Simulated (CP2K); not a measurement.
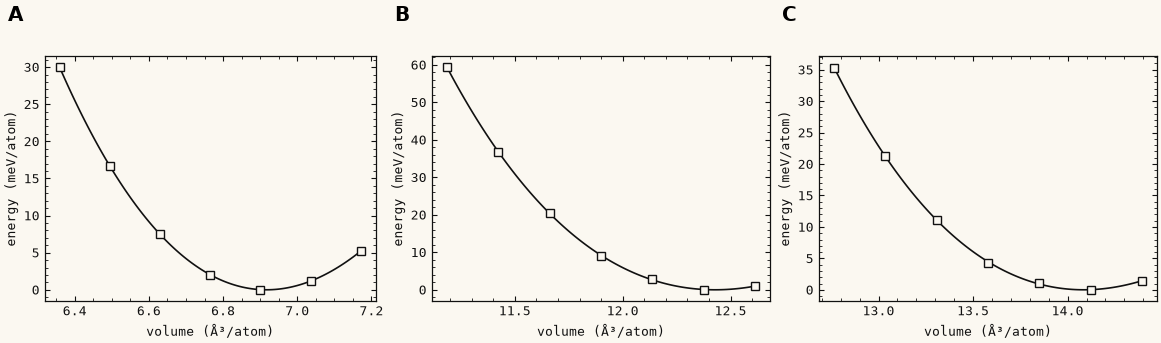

Each panel shows the energy against volume for one of these solids: Be₂C, Fm-3m (No. 225); CaF₂, Fm-3m (No. 225); ZnO, P6_3mc (No. 186).

Calculation (CP2K 2026.2): DFT in Gaussian orbitals with a plane-wave density, no spin polarisation; energies at scaled volumes of the given cell, shape and fractions fixed, counted from the fit's minimum, third-order Birch-Murnaghan fit. Level: PBE.

Match the panels to the solids.

A is Be₂C (energy from 0.02 meV/atom to 29.97 meV/atom, V0 6.917 Å³/atom, B0 189 GPa); B is ZnO (energy from 0.04 meV/atom to 59.31 meV/atom, V0 12.43 Å³/atom, B0 118 GPa); C is CaF₂ (energy from 0.03 meV/atom to 35.34 meV/atom, V0 14.09 Å³/atom, B0 72 GPa).

For ZnO, limits of the calculation: the atomic fractions, and in a volume scan the shape, are frozen while scaling, which makes layered, chain and framework solids too stiff.

Cost: 3 timed runs behind this (PBE equation of state; inputs of 3 to 4 atoms) needed 3.6 to 19 min of wall time each, on one thread of Arm Neoverse V1. The hosts were shared with other jobs.
